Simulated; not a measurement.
## Run report: MoTe2, single-point calculation (part 1 of 2)

MoTe2 (P2₁/m, 36 atoms in the cell), computed with DFT PBE, scalar-relativistic, plane waves, PAW, no spin polarisation.

The structure derives from an entry of the Crystallography Open Database. Figures and captions count atoms from 1; the log counts them from 0 in places.

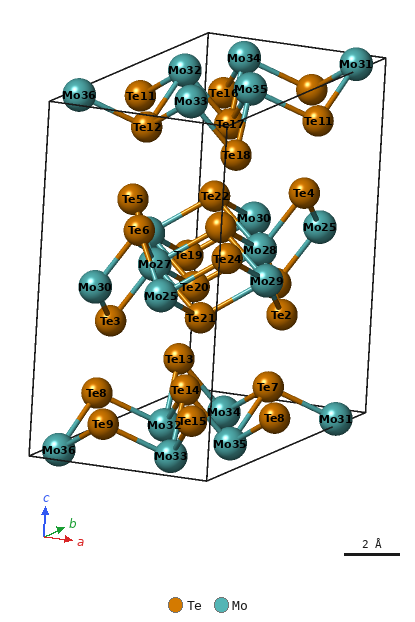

**Figure 1.** The structure as given in the input (ball-and-stick view of the cell of the calculation, seen at an oblique angle; atoms are numbered from 1 in the order of the input). An atom can appear more than once, as a periodic image.

### Results in brief

```csv
quantity,value
outcome,converged
space group (tolerance 0.01 Å),P2₁/m (11)
electrons treated,552
free energy,−227000.1833 eV
Fermi energy,12.613 eV
gap on the k-point mesh,0.02 eV
largest force (length of the vector),0.577 eV/Å
hardware,"8 threads of AMD EPYC (Zen 5), 32 GiB of memory available, shared host"
wall time,3.8 s (CPU time 27 s)
peak memory,2.9 GiB
```

### Notes

The program warns: the structure was made exactly symmetric. The k-point mesh may be coarse for a cell of this size, so the results may not be converged.

### Input
```yaml
crystal:
  lattice:
    - [-6.33, 3.469, 0.0]
    - [-6.33, -6.938, 0.0]
    - [-0.946795, 0.0, 13.827624]
  atoms:
    - { symbol: Te, position: [0.545466, 0.897733, 0.3516] }
    - { symbol: Te, position: [0.8788, 0.5644, 0.3516] }
    - { symbol: Te, position: [0.212134, 0.231067, 0.3516] }
    - { symbol: Te, position: [0.787866, 0.768933, 0.6484] }
    - { symbol: Te, position: [0.1212, 0.4356, 0.6484] }
    - { symbol: Te, position: [0.454534, 0.102267, 0.6484] }
    - { symbol: Te, position: [0.6908, 0.7204, 0.1045] }
    - { symbol: Te, position: [0.024134, 0.387067, 0.1045] }
    - { symbol: Te, position: [0.357466, 0.053733, 0.1045] }
    - { symbol: Te, position: [0.642534, 0.946267, 0.8955] }
    - { symbol: Te, position: [0.975866, 0.612933, 0.8955] }
    - { symbol: Te, position: [0.3092, 0.2796, 0.8955] }
    - { symbol: Te, position: [0.185334, 0.717667, 0.1486] }
    - { symbol: Te, position: [0.518666, 0.384333, 0.1486] }
    - { symbol: Te, position: [0.852, 0.051, 0.1486] }
    - { symbol: Te, position: [0.148, 0.949, 0.8514] }
    - { symbol: Te, position: [0.481334, 0.615667, 0.8514] }
    - { symbol: Te, position: [0.814666, 0.282333, 0.8514] }
    - { symbol: Te, position: [0.0458, 0.8979, 0.3955] }
    - { symbol: Te, position: [0.379134, 0.564567, 0.3955] }
    - { symbol: Te, position: [0.712466, 0.231233, 0.3955] }
    - { symbol: Te, position: [0.287534, 0.768767, 0.6045] }
    - { symbol: Te, position: [0.620866, 0.435433, 0.6045] }
    - { symbol: Te, position: [0.9542, 0.1021, 0.6045] }
    - { symbol: Mo, position: [0.7046, 0.9773, 0.5066] }
    - { symbol: Mo, position: [0.037934, 0.643967, 0.5066] }
    - { symbol: Mo, position: [0.371266, 0.310633, 0.5066] }
    - { symbol: Mo, position: [0.628734, 0.689367, 0.4934] }
    - { symbol: Mo, position: [0.962066, 0.356033, 0.4934] }
    - { symbol: Mo, position: [0.2954, 0.0227, 0.4934] }
    - { symbol: Mo, position: [0.961134, 0.855567, 0.0074] }
    - { symbol: Mo, position: [0.294466, 0.522233, 0.0074] }
    - { symbol: Mo, position: [0.6278, 0.1889, 0.0074] }
    - { symbol: Mo, position: [0.3722, 0.8111, 0.9926] }
    - { symbol: Mo, position: [0.705534, 0.477767, 0.9926] }
    - { symbol: Mo, position: [0.038866, 0.144433, 0.9926] }
basis:
  ecutwfc: 420
  fft_grid_basis: typed
kpoints:
  mp_grid: { grid: [2, 1, 1] }
hamiltonian:
  xc: pbe
  pseudopotentials: { kind: paw }
scf:
  occupations: { method: gaussian, width: 0.05 }
output:
  forces: true
  stress: false
  eigenvalues: true
  bader: false
  write_density: true
  volumetric_format: npy
```

Command:
```bash
dft run input.yaml --threads 8 --pin off --max-ram 16384MiB --backend cpu --events-out ev --progress --plain --runs-dir out
```

### The program's output
```
Warning: the atoms were moved onto the symmetric positions of the space group found under crystal.symmetry.tolerance 1.0e-5 (fractional; no operation is sought that the atoms, as they stand in a round, miss by more than twice it, and no atom is moved by as much as it), and the run uses the moved positions. Before a round's move an operation carried an atom to 1.27e-5 Å from where it should land, the largest such distance. Atom 0 (counting from 0) moved farthest, by 6.33e-6 Å; the longest move in fractions of the cell, of whichever atom, is 0.07 of the tolerance, in 1 round. To run the atoms as typed, lower crystal.symmetry.tolerance until the operations that they miss are no longer found, or set crystal.symmetry.detect: false (a key that needs symmetry detection or time reversal refuses this as the deck is read). The positions used, in the order of the run's atom list: position: [0.5454666666666667, 0.8977333333333334, 0.3516]; position: [0.8788, 0.5644, 0.3516]; position: [0.21213333333333334, 0.23106666666666667, 0.3516]; position: [0.7878666666666666, 0.7689333333333334, 0.6484]; position: [0.1212, 0.4356, 0.6484]; position: [0.45453333333333334, 0.10226666666666666, 0.6484]; position: [0.6908, 0.7204, 0.1045]; position: [0.02413333333333332, 0.38706666666666667, 0.1045]; position: [0.35746666666666665, 0.05373333333333337, 0.1045]; position: [0.6425333333333333, 0.9462666666666666, 0.8955]; position: [0.9758666666666667, 0.6129333333333333, 0.8955]; position: [0.3092, 0.2796, 0.8955]; position: [0.18533333333333332, 0.7176666666666667, 0.1486]; position: [0.5186666666666667, 0.38433333333333336, 0.1486]; position: [0.852, 0.051, 0.1486]; position: [0.148, 0.949, 0.8514]; position: [0.48133333333333334, 0.6156666666666667, 0.8514]; position: [0.8146666666666667, 0.2823333333333333, 0.8514]; position: [0.0458, 0.8979, 0.3955]; position: [0.3791333333333333, 0.5645666666666667, 0.3955]; position: [0.7124666666666667, 0.23123333333333335, 0.3955]; position: [0.28753333333333336, 0.7687666666666666, 0.6045]; position: [0.6208666666666667, 0.43543333333333334, 0.6045]; position: [0.9542, 0.1021, 0.6045]; position: [0.7046, 0.9773, 0.5066]; position: [0.03793333333333334, 0.6439666666666666, 0.5066]; position: [0.3712666666666667, 0.3106333333333333, 0.5066]; position: [0.6287333333333334, 0.6893666666666667, 0.4934]; position: [0.9620666666666666, 0.35603333333333337, 0.4934]; position: [0.2954, 0.0227, 0.4934]; position: [0.9611333333333334, 0.8555666666666666, 0.0074]; position: [0.2944666666666667, 0.5222333333333333, 0.0074]; position: [0.6278, 0.1889, 0.0074]; position: [0.3722, 0.8111, 0.9926]; position: [0.7055333333333333, 0.4777666666666667, 0.9926]; position: [0.038866666666666654, 0.14443333333333336, 0.9926];
Engine: dft, x86_64-unknown-linux-gnu
Pseudopotentials: kind: paw
Pseudopotential: Te, paw, valence charge 16, recommended cutoff 420 eV (normal), Te.paw
Pseudopotential: Mo, paw, valence charge 14, recommended cutoff 420 eV (normal), Mo.paw
Functional definition: PBE
  parameter kappa = 0.804
  parameter beta = 0.06672455060314922
  exchange = pbe_x(kappa = kappa, mu = beta*pi^2/3)
  correlation = pbe_c(beta = beta)
Crystal: 36 atoms, lattice volume = 910.913 Å³
Basis set: ecut = 420 eV, 17775 PW (Γ), exchange–correlation on 100×128×192 points (8 copies of the dense FFT grid, shifted against one another)
Bands: 332, of which v1, the nominal top of the filled ones, is band 276 counted from 1 (275 counted from 0)
Symmetry: 6 space group operations
Space group: P21/m (ITA 11), of the structure as read, at distance tolerance 9.7e-5 Å
k-points: 2
Non-local potential: Te, projectors of the file, l = 0: 2, l = 1: 2, l = 2: 2, l = 3: 2
Non-local potential: Mo, projectors of the file, l = 0: 3, l = 1: 2, l = 2: 2, l = 3: 1
PAW form: soft (Blöchl's): semilocal exchange-correlation on the pseudo side does not see the compensation charge
PAW one-centre angular grid: Te, 590 points (default); XC on 64 Gauss nodes
PAW one-centre angular grid: Mo, 590 points (default); XC on 64 Gauss nodes
Initial density: superposition of atomic densities (neutral atoms: chi_scale 0, normalization atom), corrected by the library's trained network
Initial wavefunctions: pseudopotential atomic-orbital guess
Functional: x = pbe(κ = 0.804, μ = 0.2195149727645171), c = pbe(β = 0.06672455060314922)
SCF iter   1: F=—  HF=-227000.228630 eV  |F-HF|=—  |Δ(HF+E_count)|=         —  Δρ=6.65e-3  dr2=8.98e-1  ethr=1.77e-3  ⟨swp⟩=6.0  Hψ=2391  notcnv=0  defer=15
preconditioner: auto → LDOS  [insulator: Δε(μ)=0.052 eV  Ē_g=7.188 eV  σ=0.050 eV  W_gap=0.53  n_scr=240 (ndim 8)  ℏωp=18.1 eV  f_vac=0.028  D(μ)=27.97/eV (n_scr^D=202)  ε∞_Penn≈7.3  β→1.0]
SCF iter   2: F=—  HF=-227000.232101 eV  |F-HF|=—  |Δ(HF+E_count)|=   3.47e-3  Δρ=4.08e-3  dr2=4.44e-1  ethr=1.63e-4  ⟨swp⟩=2.0  Hψ=945  notcnv=0  defer=98
SCF iter   3: F=—  HF=-227000.186728 eV  |F-HF|=—  |Δ(HF+E_count)|=   4.54e-2  Δρ=1.18e-3  dr2=3.59e-2  ethr=8.04e-5  ⟨swp⟩=2.0  Hψ=748  notcnv=0  defer=98
SCF iter   4: F=—  HF=-227000.183903 eV  |F-HF|=—  |Δ(HF+E_count)|=   2.83e-3  Δρ=3.00e-4  dr2=5.36e-3  ethr=6.50e-6  ⟨swp⟩=2.0  Hψ=731  notcnv=0  defer=98
SCF iter   5: F=—  HF=-227000.183699 eV  |F-HF|=—  |Δ(HF+E_count)|=   2.04e-4  Δρ=1.29e-4  dr2=1.56e-3  ethr=9.71e-7  ⟨swp⟩=1.5  Hψ=573  notcnv=0  defer=98
SCF iter   6: F=—  HF=-227000.183622 eV  |F-HF|=—  |Δ(HF+E_count)|=   7.66e-5  Δρ=7.46e-5  dr2=4.34e-4  ethr=2.82e-7  ⟨swp⟩=1.5  Hψ=567  notcnv=0  defer=98
SCF iter   7: F=—  HF=-227000.183481 eV  |F-HF|=—  |Δ(HF+E_count)|=   1.41e-4  Δρ=3.52e-5  dr2=7.10e-5  ethr=7.86e-8  ⟨swp⟩=2.0  Hψ=696  notcnv=0  defer=98
SCF iter   8: F=—  HF=-227000.183339 eV  |F-HF|=—  |Δ(HF+E_count)|=   1.42e-4  Δρ=1.85e-5  dr2=8.74e-6  ethr=1.29e-8  ⟨swp⟩=1.5  Hψ=665  notcnv=0  defer=98
SCF iter   9: F=—  HF=-227000.183338 eV  |F-HF|=—  |Δ(HF+E_count)|=   1.18e-6  Δρ=6.82e-6  dr2=9.00e-7  ethr=1.58e-9  ⟨swp⟩=2.0  Hψ=761  notcnv=0  defer=98
SCF iter  10: F=—  HF=-227000.183338 eV  |F-HF|=—  |Δ(HF+E_count)|=   9.72e-8  Δρ=3.06e-6  dr2=2.05e-7  ethr=1.63e-10  ⟨swp⟩=2.0  Hψ=755  notcnv=0  defer=98
SCF iter  11: F=-227000.183338 eV  HF=-227000.183338 eV  |F-HF|=3.57e-8  |Δ(HF+E_count)|=   1.24e-8  Δρ=1.24e-6  dr2=4.09e-8  ethr=1.81e-11  ⟨swp⟩=11.0  Hψ=2990  notcnv=0
SCF 1 converged in 11 iterations: F = -227000.183338 eV  dr2 = 4.09e-8
  greatest PAW one-centre occupation: 0.998 electrons in one spin orbital (limit 2), on the Mo atom at site 35 (counted from 0), in its partial waves of l = 0
```

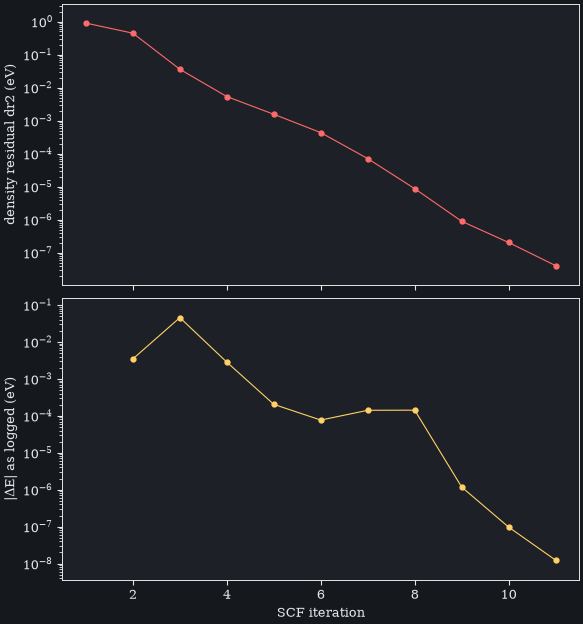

**Figure 2.** Convergence of the self-consistent field: density residual dr2 and size of the energy change against the SCF iteration. The residual falls at every step.

```
SCF converged after 11 iterations
Free energy (F): -227000.183338 eV
Harris-Foulkes:  -227000.183338 eV  (|F-HF|=3.57e-8)
Internal energy: -227000.131584 eV  (E = F + TS)
E sigma→0 (E₀):  -227000.157461 eV
Entropy (-TS):   -0.051754 eV (-1.438 meV/atom)
Fermi energy:    12.612760 eV
--- Per-component energies (eV) ---
  E_band       = -6994.810882
  E_kinetic    = 9651.302709
  E_local      = -45570.482952  (includes V_loc(G=0)·N_el)
  E_nonlocal   = -5720.669200
  E_hartree    = 25382.851717
  E_xc         = -5195.076306
  E_vxc        = -5262.073861  (∫ρ·V_xc dr)
  E_paw        = -150320.811519  (= ΣΔE_a)
  E_vpaw       = -10858.583580  (= ΣTr[D̂ρ^β])
  E_aug_tail   = -0.003877  (compensation charges beyond the density's cutoff)
  E_ewald      = -55227.242156
  E_smearing   = -0.051754  (= −TS)
  E_closure    = -0.000000  (closes the sum)
  Σ components = -227000.183338   (vs F -227000.183338, Δ=0.00e0)
```
